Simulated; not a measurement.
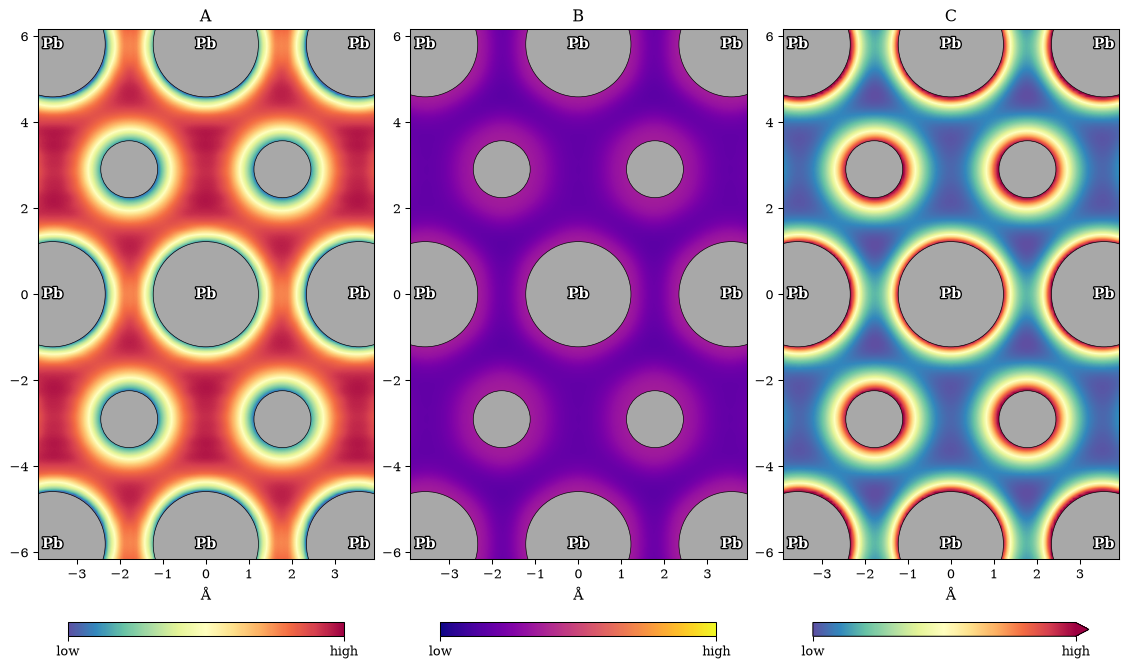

Pb: 3 fields on the (100) plane of the conventional cell, with unlabelled colour scales. Grey discs cover the atomic cores.

Space group P6₃/mmc; a cell that goes back to a database of computed crystals (as listed there, or changed since), not necessarily the ambient phase.

The calculation used DFT PBE, scalar-relativistic, plane waves, PAW.

Which field does each panel show? The fields are: electron localisation function, electrostatic potential energy of an electron and valence pseudo-density.

Panel A: electrostatic potential energy of an electron (low next to the atoms, rising into the space between them). Panel B: electron localisation function. Panel C: valence pseudo-density. From the grid: Pb–Pb (3.56 Å): ρ at the midpoint is about 0.11 e/Å³; the ELF is about 0.20 at the midpoint (no localised pair shows between them).

Timing: the PBE cell relaxation behind this (4 atoms in its input) took 36 s of wall time on one thread of Arm Neoverse V1, with a peak memory of 0.46 GiB. The host was shared with other jobs. The program was a development build.
